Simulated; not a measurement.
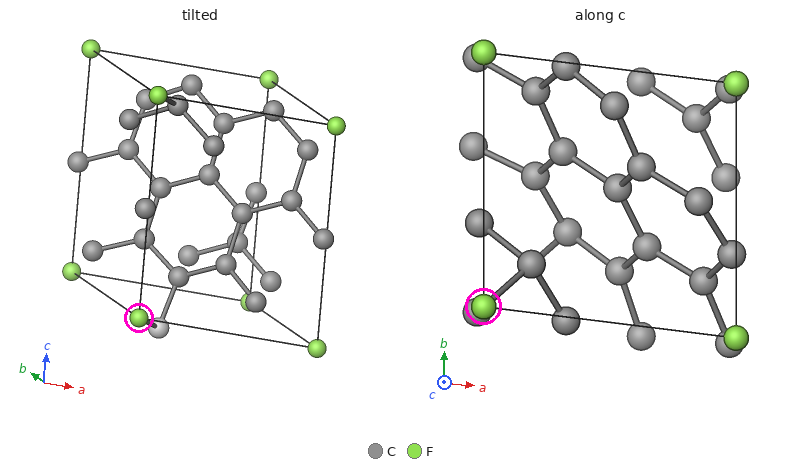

This ball-and-stick model is shown slightly off an axis and along the c axis. The simulation cell is outlined; an atom on or near a face, edge or corner is repeated at each equivalent position. The neighbours of the ringed atom that lie outside the box are added in fainter colours.

Contacts drawn as bonds: C–C up to 1.76 Å, C–F up to 1.54 Å (cut-off distances).

The composition is C18F.

In how many dimensions do the bonds extend?

The contacts within bonding distance build C18F layers parallel to (11-1).

Describe the circled atom and its bonds.

It is the only fluorine atom in the cell, bonded to one C.

The model was built from a structure listed in the Materials Project, repeated into a supercell with a point defect put in. The atoms were relaxed in a fixed cell with DFT PBE+D3(BJ), scalar-relativistic, plane waves, PAW.

Timing: the PBE+D3(BJ) relaxation behind this (19 atoms in its input) took 1.8 min (wall time) on 4 threads of AMD EPYC 7R43 (Zen 3), with a peak memory of 0.6 GiB. The host was shared, and the program was a development build.
